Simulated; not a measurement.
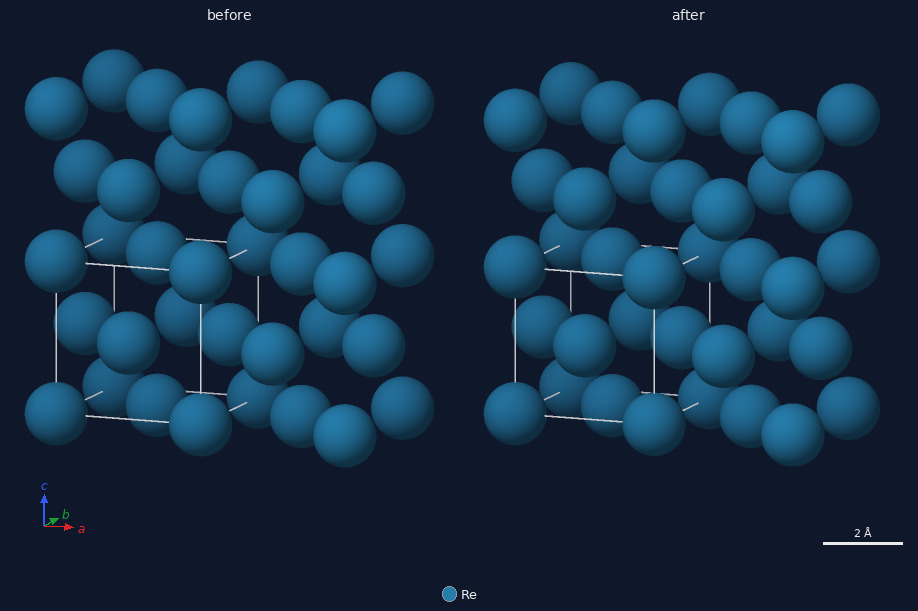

Left: a symmetric starting cell of Re (made from another compound by putting Re in place of Ta). Right: the same structure after one change, at the same scale. The picture is a spheres-only view of the conventional cell (4 times the calculation's cell), repeated 2 × 1 × 2 with one cell outlined, seen slightly off an axis. Lengths and directions refer to the drawn axes.

Computed with an electronic-structure code, DFT PBE, scalar-relativistic, plane waves, PAW. Settings: plane-wave cutoff 420 eV; k-point mesh 18 × 18 × 18; occupations gaussian; smearing width 0.1 eV; no spin polarisation.

### What distinguishes the right structure from the left one?

All lengths are scaled by −3.8 % (volume −11.0 %), the atoms keeping their fractional coordinates. No relaxation follows. The starting cell wasn't computed here and needn't be at equilibrium, so the pressure needn't be due to the change alone.

### How do the computed properties respond?

The pressure is 45.2 GPa (not all of it need come from the change, since the unchanged cell can be under pressure at this level too). All forces vanish by symmetry. Some distances before and after: Re–Re 2.784 → 2.678 Å. The space group stays Fm-3m (No. 225).

Time and hardware: the PBE single point behind this took 3 s on one thread (processor not recorded). The program was a development build.
